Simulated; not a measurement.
## Ta5Ru6: single-point calculation (part 2 of 2)

Continued. System: Ta5Ru6 (slab, 11 atoms in the cell). Method: DFT r2SCAN, scalar-relativistic, plane waves, PAW, no spin polarisation; cutoff 500 eV, 9×9×1 k-mesh, Gaussian smearing of 0.1 eV. The structure derives from an entry of the Crystallography Open Database. It belongs to a series of runs on one base structure; here: vacuum: 10.

### Output, continued
```
  k-point 0: bands = ["-66.3096", "-66.2953", "-65.8683", "-65.8683", "-65.0914", "-65.0914", "-61.4024", "-61.4011", "-61.3603", "-61.3599", "-61.3093", "-35.5861", "-35.5861", "-35.5822", "-35.5405", "-35.5405", "-35.5309", "-35.1719", "-35.1719", "-35.1716", "-35.1716", "-35.0335", "-35.0273", "-34.4221", "-34.4221", "-34.3143", "-34.3143", "-34.3143", "-34.3143", "-27.3481", "-27.3481", "-27.3096", "-27.2832", "-27.2832", "-27.2700", "-27.1872", "-27.1486", "-27.1451", "-27.1451", "-27.0848", "-27.0848", "-27.0610", "-27.0610", "-27.0447", "0.3385", "1.7727", "3.2566", "3.2566", "3.4398", "4.3000", "4.3000", "4.5368", "5.0178", "5.0178", "5.1219", "5.2249", "5.2249", "5.2831", "5.5087", "5.5087", "5.7924", "5.7924", "6.0866", "6.0866", "6.1058", "6.1165", "6.3667", "6.3667", "6.5762", "6.5762", "6.6648", "7.2093", "7.2093", "7.2346", "7.2346", "7.3358", "7.9997", "9.0523", "9.0523", "9.1085", "9.1898", "9.1898", "9.2183", "9.6670", "9.6670", "10.1986", "10.1986", "10.5299", "10.5299", "10.7135", "10.7135", "11.1611", "11.4584", "11.4584", "12.0901", "12.0901", "12.2104"]
  k-point 1: bands = ["-66.3091", "-66.2956", "-65.8683", "-65.8682", "-65.0913", "-65.0913", "-61.4021", "-61.4010", "-61.3607", "-61.3603", "-61.3097", "-35.5889", "-35.5889", "-35.5843", "-35.5391", "-35.5369", "-35.5305", "-35.1722", "-35.1719", "-35.1712", "-35.1709", "-35.0339", "-35.0277", "-34.4222", "-34.4222", "-34.3145", "-34.3145", "-34.3139", "-34.3139", "-27.3463", "-27.3455", "-27.3065", "-27.2966", "-27.2819", "-27.2635", "-27.1912", "-27.1675", "-27.1448", "-27.1099", "-27.0970", "-27.0847", "-27.0702", "-27.0611", "-27.0348", "0.5235", "1.9111", "3.3632", "3.3636", "3.4260", "4.2596", "4.3607", "4.3937", "4.7547", "4.9012", "4.9660", "5.0652", "5.2328", "5.2443", "5.5407", "5.7308", "5.7654", "5.9279", "6.0158", "6.1664", "6.2133", "6.3612", "6.3881", "6.4263", "6.6157", "6.6511", "6.8170", "7.2434", "7.2645", "7.3057", "7.3137", "7.4067", "7.9902", "8.8522", "8.9565", "9.0298", "9.2126", "9.4609", "9.5459", "9.5994", "9.6636", "9.9387", "10.0757", "10.3907", "10.4687", "10.6350", "10.6737", "11.0997", "11.1196", "11.2010", "11.7169", "11.9169", "12.0967"]
  k-point 2: bands = ["-66.3078", "-66.2965", "-65.8681", "-65.8680", "-65.0912", "-65.0912", "-61.4014", "-61.4006", "-61.3617", "-61.3614", "-61.3108", "-35.5955", "-35.5939", "-35.5892", "-35.5360", "-35.5315", "-35.5281", "-35.1730", "-35.1726", "-35.1697", "-35.1694", "-35.0347", "-35.0285", "-34.4226", "-34.4226", "-34.3148", "-34.3148", "-34.3131", "-34.3131", "-27.3484", "-27.3388", "-27.3223", "-27.2905", "-27.2789", "-27.2643", "-27.2074", "-27.1443", "-27.1403", "-27.1282", "-27.0929", "-27.0846", "-27.0646", "-27.0613", "-27.0273", "1.0514", "2.2950", "3.3917", "3.6414", "3.6731", "3.9722", "4.1628", "4.3770", "4.6441", "4.6609", "4.8934", "4.9825", "5.2058", "5.2544", "5.5792", "5.5869", "5.7848", "5.8201", "6.2374", "6.2864", "6.3957", "6.4370", "6.5388", "6.6255", "6.7398", "6.8254", "6.9067", "7.3777", "7.3959", "7.5406", "7.5673", "7.6944", "7.9093", "8.7577", "8.8823", "8.9588", "9.1906", "9.3822", "9.4044", "9.7645", "9.7965", "9.9787", "9.9971", "10.0411", "10.1693", "10.4349", "10.4707", "10.7864", "10.8184", "10.9199", "11.4568", "11.4762", "11.5570"]
  k-point 11: bands = ["-66.3016", "-66.3016", "-65.8675", "-65.8674", "-65.0908", "-65.0908", "-61.3993", "-61.3993", "-61.3644", "-61.3644", "-61.3135", "-35.6023", "-35.6023", "-35.5977", "-35.5321", "-35.5255", "-35.5255", "-35.1719", "-35.1719", "-35.1696", "-35.1696", "-35.0358", "-35.0307", "-34.4231", "-34.4231", "-34.3174", "-34.3174", "-34.3103", "-34.3103", "-27.3670", "-27.3670", "-27.3494", "-27.2987", "-27.2606", "-27.2606", "-27.1808", "-27.1808", "-27.1138", "-27.1047", "-27.1047", "-27.0712", "-27.0434", "-27.0434", "-27.0284", "3.1264", "3.1264", "3.1440", "3.8204", "3.8204", "3.9013", "4.2663", "4.2663", "4.4631", "5.0882", "5.0882", "5.5396", "5.5396", "5.5488", "5.6283", "5.7516", "5.7516", "6.0867", "6.1032", "6.2566", "6.2566", "6.5154", "6.5154", "6.5393", "6.5976", "6.5976", "6.6546", "7.4035", "7.4921", "7.6181", "7.6181", "7.7690", "7.7690", "8.6270", "8.6270", "9.0834", "9.1501", "9.1501", "9.2712", "9.5982", "9.6216", "9.6216", "9.8583", "9.9209", "9.9209", "10.1217", "10.1686", "10.5347", "10.5347", "10.6065", "10.6065", "11.9025", "11.9495"]
```

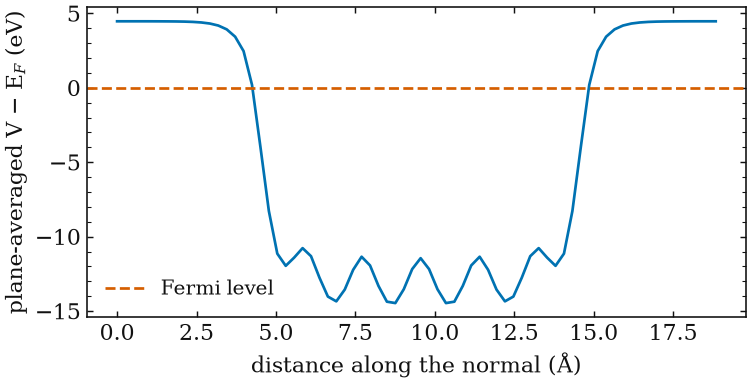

*Plane average of the electrostatic potential energy of an electron across the cell, from the Fermi level.*

The vacuum level lies 4.47 eV above the Fermi level.

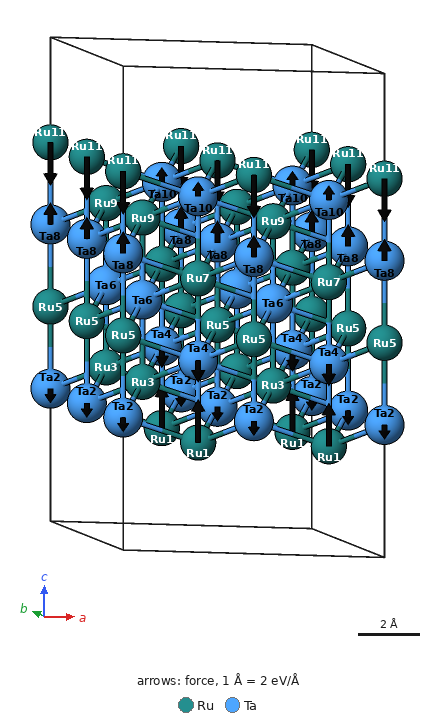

*Forces on the atoms as black arrows (ball-and-stick view of the 2 × 2 repeat of the cell, with the vacuum cut short, seen slightly off an axis; atoms are numbered from 1 in the order of the input); the smallest are left out.*

The largest act on Ru1, Ru11 (2.91 eV/Å); Ta4, Ta8 (1.49 eV/Å); Ta2, Ta10 (0.99 eV/Å). The geometry is not a stationary point of this energy.

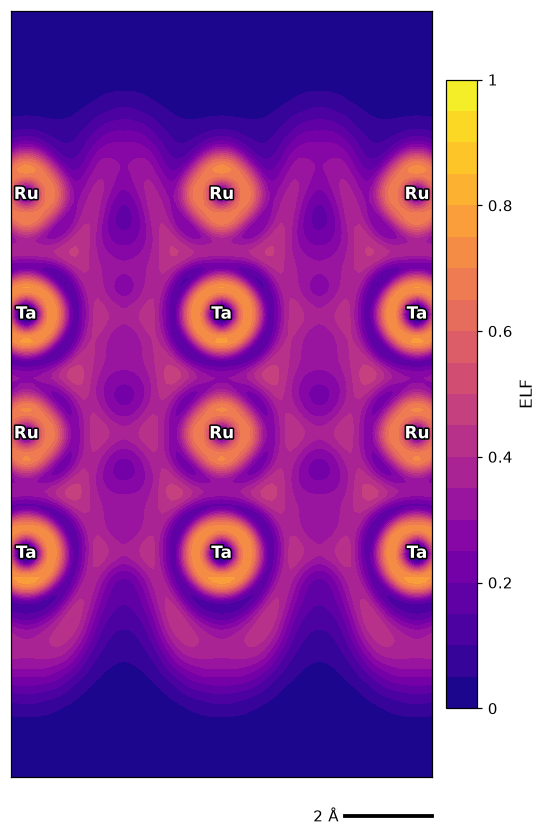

*ELF on the (010) plane of the calculation cell, a cut from vacuum to vacuum.*

The section cuts through Ta and Ru sites. Ta–Ru (2.73 Å): the ELF is about 0.30 at the midpoint; no localised pair between them. The strong features right at Ta and Ru lie inside the PAW spheres (semicore, d or f shells) and say nothing about bonding. The fields are those of the smooth PAW valence density.

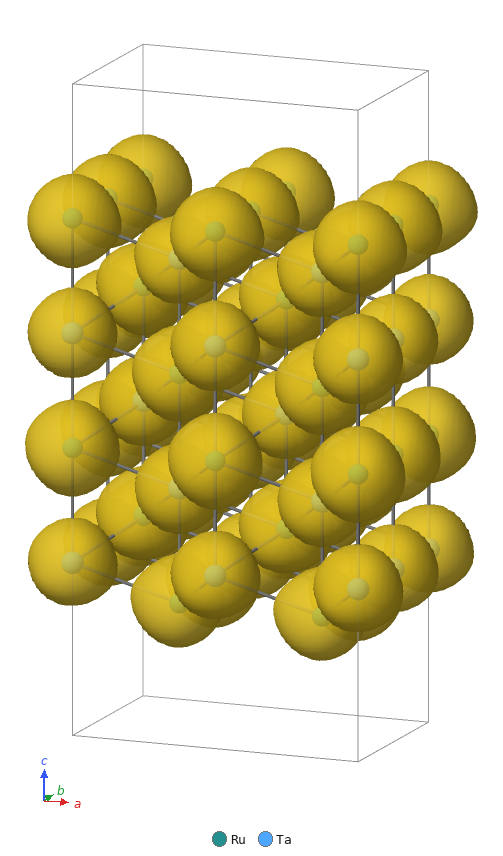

*Isosurface of the valence pseudo-density at 0.5 e/Å³ (yellow), seen slightly off an axis. Sticks mark near contacts.*

At this value the density breaks into separate islands; it holds about 75 % of the electrons treated as valence (semicore included). It is pinched off along the Ta–Ru (2.73 Å) contacts. On the grid the lowest density along these lines, outside the cores, is 0.35 e/Å³ (Ta–Ru, 2.73 Å).

This output came from the following input.

### The input
```yaml
crystal:
  lattice:
    - [4.4616500926, 0.0, 0.0]
    - [-2.2308250463, 3.863902323, 0.0]
    - [0.0, 0.0, 19.1073051147]
  atoms:
    - { symbol: Ru, position: [0.6666666667, 0.3333333333, 0.2616800208] }
    - { symbol: Ta, position: [0.0, 0.0, 0.3093440166] }
    - { symbol: Ru, position: [0.3333333333, 0.6666666667, 0.3570080125] }
    - { symbol: Ta, position: [0.6666666667, 0.3333333333, 0.4046720083] }
    - { symbol: Ru, position: [0.0, 0.0, 0.4523360042] }
    - { symbol: Ta, position: [0.3333333333, 0.6666666667, 0.5] }
    - { symbol: Ru, position: [0.6666666667, 0.3333333333, 0.5476639958] }
    - { symbol: Ta, position: [0.0, 0.0, 0.5953279917] }
    - { symbol: Ru, position: [0.3333333333, 0.6666666667, 0.6429919875] }
    - { symbol: Ta, position: [0.6666666667, 0.3333333333, 0.6906559834] }
    - { symbol: Ru, position: [0.0, 0.0, 0.7383199792] }
basis:
  ecutwfc: 500
kpoints:
  mp_grid: { grid: [9, 9, 1] }
hamiltonian:
  xc: r2scan
scf:
  occupations: { method: gaussian, width: 0.1 }
output:
  forces: true
  stress: true
  eigenvalues: true
  write_density: true
  write_potential: true
  elf: true
  volumetric_format: npy
efield:
  axis: 3
  dipole_correction: true
  ramp_width: 0.04
```

Launch command:
```bash
dft run input.yaml --threads 2 --pin off --max-ram 5120MiB --backend cpu --events-out ev --progress --plain --runs-dir out
```

### Summary

```csv
quantity,value
outcome,converged
electrons treated,161
free energy,−85063.0822 eV
"work function, top face",4.47 eV
"work function, bottom face",4.47 eV
Fermi energy,9.183 eV
gap on the k-point mesh,none (metallic)
work function (upper face),4.47 eV
largest force (length of the vector),2.909 eV/Å
hardware,"2 threads of Intel Xeon (Sapphire Rapids), 16 GiB of memory available, shared host"
wall time,34 s (CPU time 67 s)
peak memory,1.5 GiB
```

### Remarks

The program warns: the density in the vacuum is higher than it should be, so vacuum levels may be off; the exchange-correlation potential is rough where the density is thin. Spin–orbit coupling is left out, which matters for Ta.
